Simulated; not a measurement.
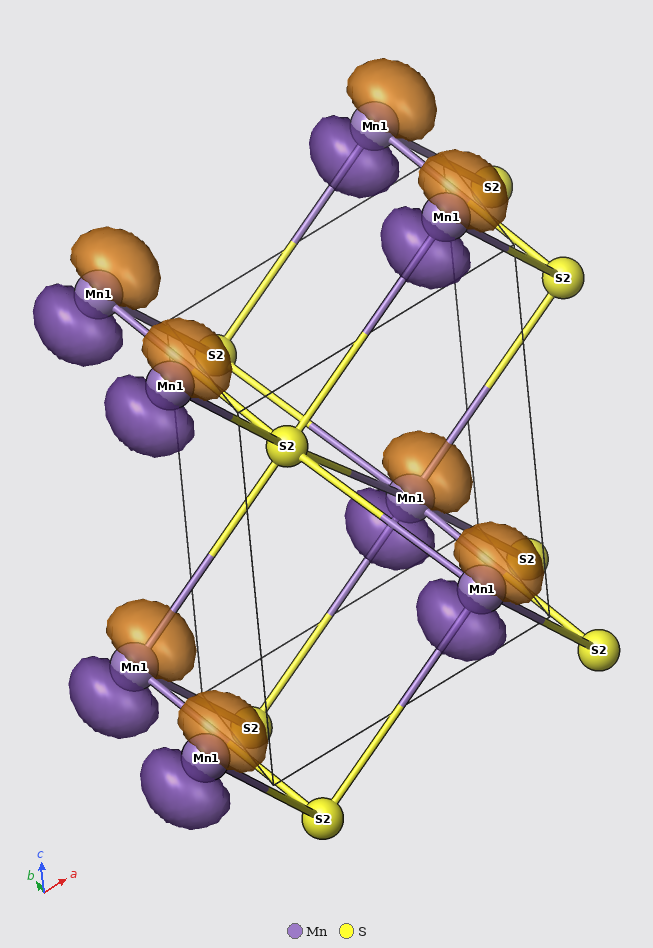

MnS: one atom of the 2-atom cell (and its periodic copies) was moved a little. Density after less density before, orange at +0.8 and purple at −0.8 e/Å³, seen slightly off an axis; cell a = 3.68 Å, b = 3.68 Å, c = 3.68 Å, α = 60.00°, β = 60.00°, γ = 60.00°. The lobes lie largely inside the PAW sphere, where the density is a smoothed one.

Space group Fm-3m; the calculation finds a residual pressure of about −7 GPa at this fixed cell; spin-polarised. Net moment 4.7 μB in the 2-atom cell of the calculation; not all magnetic orders were tried.

Method: DFT PBEsol, scalar-relativistic, plane waves, PAW.

Q: Find the displaced atom and its direction.

A: Mn1 moved towards the orange lobe, up and to the right in the picture. In the run the shift was 0.05 Å along [1 −1 1] in the axes of the cell drawn.

Q: How much does the computed force on the atom change?

A: The force on it changes by 0.12 eV/Å along the move, against it: a stiffness of about 2.3 eV/Å² for this sublattice shift.

Of two timed runs behind this (inputs of 2 atoms), the shorter took 16 s of wall time and the longer 34 s, on 2 threads of Arm Neoverse N1. Launch command: `dft run input.yaml --threads 2 --pin off --max-ram 4096MiB --backend cpu --events-out ev --progress --plain --runs-dir out`. The hosts were shared with other jobs. The program was a development build.
